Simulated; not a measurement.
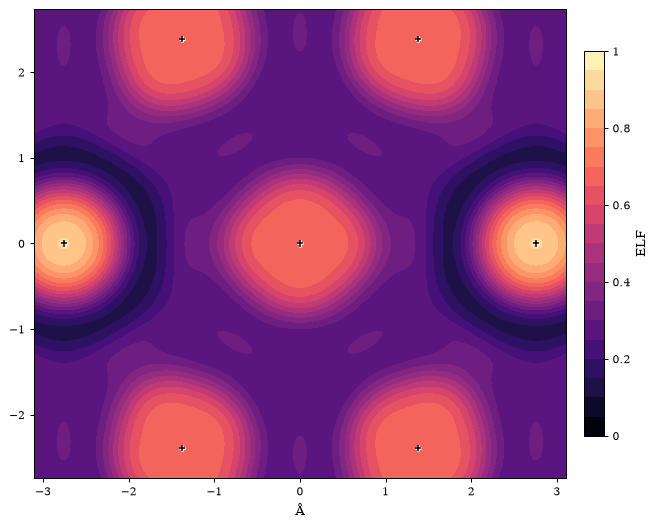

The electron localisation function on a plane through atoms (crosses mark nuclei in the plane).

These are results of Kohn-Sham DFT of a periodic cell, PBE, built-in PAW, not measurements.

Candidates:
A. YbC2, a = 3.71 Å, b = 3.71 Å, c = 6.20 Å, α = 90.00°, β = 90.00°, γ = 90.00°. Space group I4/mmm; a cell that goes back to a database of computed crystals (as listed there, or changed since), not necessarily the ambient phase; no Hubbard U on the f states and no spin–orbit coupling; the program warned that a starting moment wasn't kept; spin-polarised.
B. MnPt3, a = 3.90 Å, b = 3.90 Å, c = 3.90 Å, α = 90.00°, β = 90.00°, γ = 90.00°. Space group Pm-3m; computed pressure about 5 GPa in this cell; spin-polarised.
C. TiAl, a = 2.81 Å, b = 2.81 Å, c = 4.05 Å, α = 90.00°, β = 90.00°, γ = 90.00°. Space group P4/mmm.

> Which candidate gave the map?

Candidate B: MnPt3 on the (111) plane of the conventional cell, which holds Pt and Mn. Pt–Pt (2.76 Å): the ELF is about 0.30 at the midpoint; no localised pair shows between them. Mn–Pt (2.76 Å): the ELF is about 0.30 at the midpoint; no shared electron pair shows on this line.

Wall times: PBE single point (4 atoms), 5.4 s; PBE cell relaxation (2 runs, 2 to 3 atoms), 3.7 to 29 s each. They ran on 2 threads of Arm Neoverse V2. The times give a sense of scale, and aren't a controlled comparison. The hosts were shared, so the times are rough. The program was a development build.
